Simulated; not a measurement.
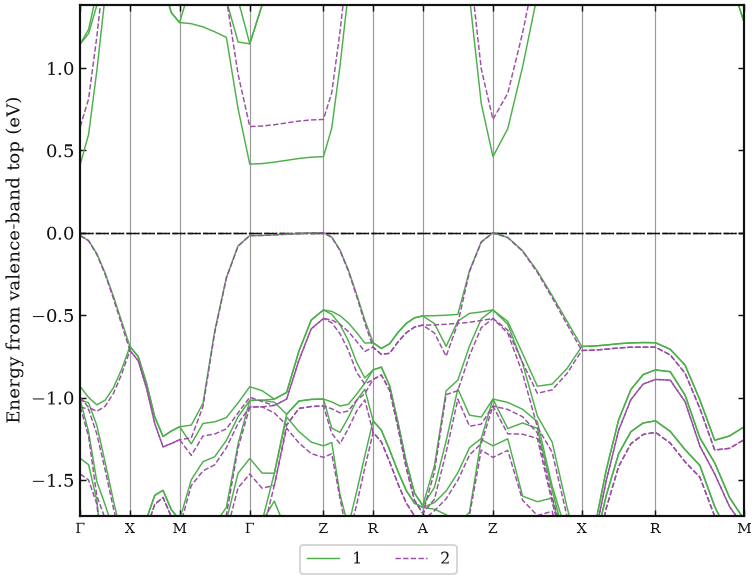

Band structures of WO$_{3}$, space group P4/nmm (No. 129), 8 atoms in the cell, by two methods on the same cell. Each is counted from its own valence-band top.

**Which curve is which? The methods: r2SCAN, PBE.**

1 is PBE; 2 is r2SCAN. PBE gives a gap of 0.42 eV along the path and r2SCAN gives a gap of 0.65 eV along the path.

Settings. PBE: DFT with PBE, PAW plane waves, no spin polarisation, 6×6×9 k mesh, 420 eV cutoff. r2SCAN: DFT with r2SCAN, PAW plane waves, spin-polarised, 4×4×6 k mesh, 500 eV cutoff, Fermi-Dirac smearing of 0.024 eV.

The atoms aren't at rest in this cell (largest force 4.3 eV/Å), so the relaxed material can differ. Spin-orbit coupling is left out, which matters for W.

Of two timed runs behind this (inputs of 8 atoms), the shorter took 87 s of wall time and the longer 2.9 min, on one thread (processor not recorded). The program was a development build.
